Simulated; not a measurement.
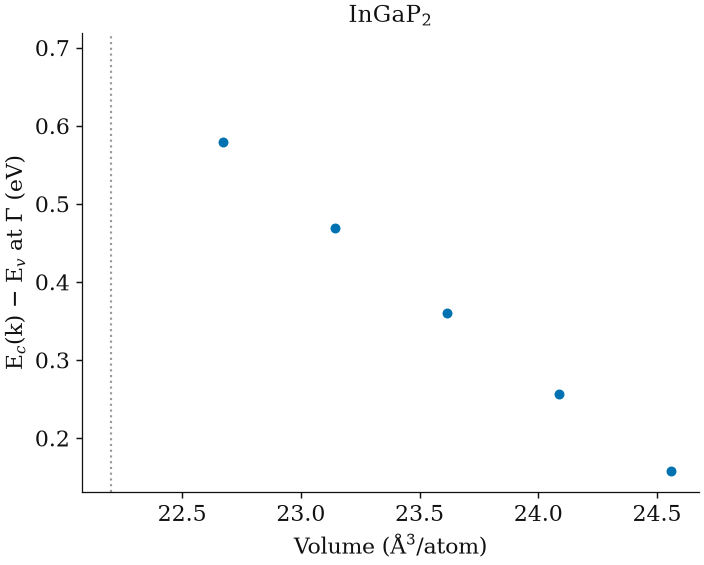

Lowest conduction level at Γ, counted from the valence-band top at Γ. One run is left out (dotted line).

System: InGaP2, space group R3m (No. 160), 4 atoms in the primitive cell. The cell is scaled at fixed shape and fractional positions. At 23.62 Å³/atom, a = 4.055 Å, c = 19.903 Å (hexagonal axes). LDA, built-in PAW, no spin polarisation, no spin-orbit coupling, 7×7×7 k mesh, 420 eV cutoff.

| volume | Γ (eV) |
| --- | --- |
| 22.67 Å³/atom | 0.58 |
| 23.14 Å³/atom | 0.47 |
| 23.62 Å³/atom | 0.36 |
| 24.09 Å³/atom | 0.26 |
| 24.56 Å³/atom | 0.16 |

> Estimate the values at 22.20 Å³/atom.

A fit through the other points against the logarithm of the volume gives 0.69 eV at Γ (a straight line). The run itself gives 0.69 eV, within 0.01 eV of the estimate.

> What is the deformation potential dE/d ln V?

A straight line against ln V has a slope of −5.3 eV at Γ.

Spin-orbit coupling is left out, which matters for In. The PAW data sets were made with another functional. LDA, GGA and most meta-GGA functionals understate gaps. The cell comes from a database of computed structures, and whether it is the stable form of this composition wasn't checked. A mesh with an odd division misses points of the zone boundary, where a smaller gap can lie.

Cost: 6 timed runs behind this (LDA single point; inputs of 4 atoms) took 5.3 to 7.5 s of wall time each (median 5.5 s), on one thread of Intel Xeon at 2.3 GHz. Launch command: `dft run input.yaml --threads 1 --pin off --max-ram 3584MiB --backend cpu --events-out ev --progress --plain --runs-dir out`. The hosts were shared with other jobs. The program was a development build.
